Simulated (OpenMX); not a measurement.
## A series of single points on ZrB$_{2}$

System: ZrB$_{2}$ (P6/mmm, 3 atoms in the cell).
Method: Kohn-Sham DFT of a periodic cell, PBE, OpenMX 2013 PBE set, no spin polarisation (OpenMX 3.8.5).

The 7 runs differ only in the geometry, by an even scaling of the cell at fixed fractional positions. The structure derives from an entry of the Crystallography Open Database.

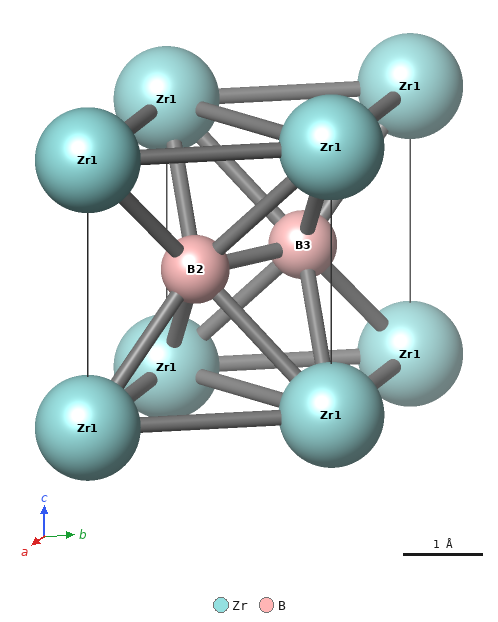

Figure 1. The structure of run 4 (ball-and-stick view of the cell of the calculation, seen slightly off an axis; atoms are numbered from 1 in the order of the input). An atom can appear more than once, as a periodic image.

### Input of run 4
```
System.CurrrentDirectory             ./
System.Name                          ZrB2
DATA.PATH                            ./DFT_DATA13
level.of.stdout                      1
level.of.fileout                     0
Species.Number                       2
<Definition.of.Atomic.Species
  Zr  Zr7.0-s3p2d1           Zr_PBE13
  B   B7.0-s2p2              B_PBE13
Definition.of.Atomic.Species>

Atoms.Number                         3
Atoms.SpeciesAndCoordinates.Unit     FRAC
<Atoms.SpeciesAndCoordinates
    1  Zr    0.0000000000    0.0000000000    0.0000000000   6.000  6.000
    2  B     0.6666666667    0.3333333333    0.5000000000   1.500  1.500
    3  B     0.3333333333    0.6666666667    0.5000000000   1.500  1.500
Atoms.SpeciesAndCoordinates>

Atoms.UnitVectors.Unit               Ang
<Atoms.UnitVectors
     3.1700000000    0.0000000000    0.0000000000
    -1.5850000000    2.7453005300    0.0000000000
     0.0000000000    0.0000000000    3.5330000000
Atoms.UnitVectors>

scf.XcType                           GGA-PBE
scf.SpinPolarization                 off
scf.ElectronicTemperature            580.226
scf.energycutoff                     400.0
scf.maxIter                          100
scf.EigenvalueSolver                 band
scf.Kgrid                            11 11 9
scf.Mixing.Type                      rmm-diisk
scf.Init.Mixing.Weight               0.05
scf.Min.Mixing.Weight                0.001
scf.Max.Mixing.Weight                0.3
scf.Mixing.History                   25
scf.Mixing.StartPulay                8
scf.criterion                        1.0e-8
scf.stress.tensor                    on
MD.Type                              nomd
Band.dispersion                      on
Band.Nkpath                          9
<Band.kpath
    8   0.000000  0.000000  0.000000    0.500000  0.000000  0.000000  G M
    4   0.500000  0.000000  0.000000    0.333333  0.333333  0.000000  M K
    9   0.333333  0.333333  0.000000    0.000000  0.000000  0.000000  K G
    6   0.000000  0.000000  0.000000    0.000000  0.000000  0.500000  G A
    8   0.000000  0.000000  0.500000    0.500000  0.000000  0.500000  A L
    4   0.500000  0.000000  0.500000    0.333333  0.333333  0.500000  L H
    9   0.333333  0.333333  0.500000    0.000000  0.000000  0.500000  H A
    6   0.500000  0.000000  0.500000    0.500000  0.000000  0.000000  L M
    6   0.333333  0.333333  0.000000    0.333333  0.333333  0.500000  K H
Band.kpath>
```

Command:
```bash
openmx ZrB2.dat -nt 1 > ZrB2.std
```

Run 2 has the same physical settings and fractional positions; its lattice vectors (Å) are:
```
   3.127157    0.000000    0.000000
  -1.563578    2.708197    0.000000
   0.000000    0.000000    3.485251
```

### Results, with one run withheld

| run | volume per atom (Å³) | free energy per atom, from the lowest run given (meV) |
| --- | --- | --- |
| 1 | 9.634 | 45.72 |
| 2 | 9.839 | ? |
| 3 | 10.044 | 8.91 |
| 4 | 10.249 | 1.26 |
| 5 | 10.454 | 0.00 |
| 6 | 10.659 | 4.45 |
| 7 | 10.864 | 14.11 |

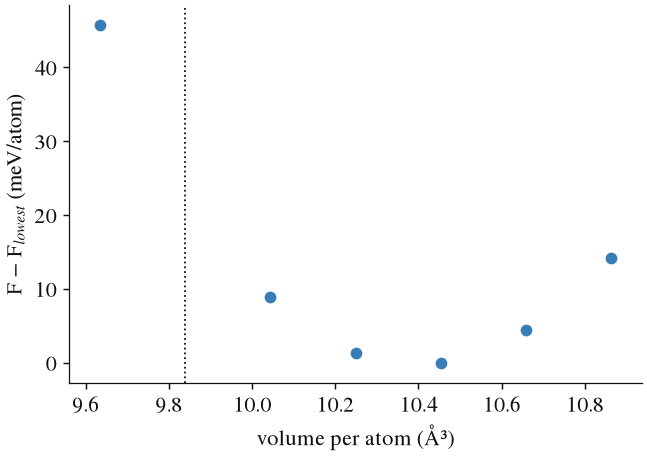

Figure 2. Free energy per atom of the runs given; the dotted line marks run 2.

What should run 2 give?

A cubic polynomial in V^(−2/3) (the Birch–Murnaghan form), fitted to the 6 runs given, misses them by at most 0.02 meV per atom. With x = V^(−2/3) − 0.21119 Å⁻², it reads F = 0.34618 + 959.86 x + 3.8663e+05 x² − 1.2224e+05 x³ (meV per atom). At run 2 it gives 23.47 meV per atom, and the run itself gives 23.48. The fit has its minimum at 10.395 Å³ per atom, where V d²F/dV² gives 234 GPa. Cell shape and fractional positions are held, so this is the stiffness under even scaling; the relaxed bulk modulus wasn't computed.

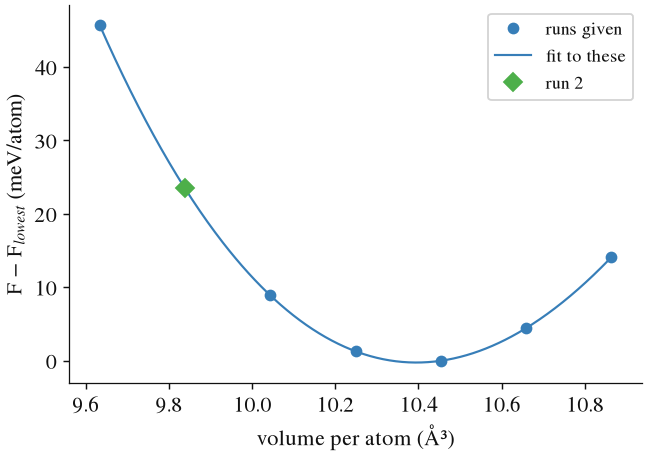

Figure 3. The fit and the withheld run.

### Some lines of the output (run 2)
```
[...]
  Cell_Volume =    199.186790526279 (Bohr^3)
        Total energy (Hartree) at MD = 1
   kloop=0
   kloop=1
   kloop=544
```

Notes: With a small basis of atomic orbitals these values can differ much from converged plane-wave results.

Wall times with 3 atoms in the input: PBE single point (6 runs), 3.2 to 3.8 min each; PBE band structure, 4.3 min. They ran on one thread of Intel Xeon Platinum 8259CL (Skylake/Cascade Lake). The times give a sense of scale, and aren't a controlled comparison. The hosts were shared with other jobs, which can slow a run.
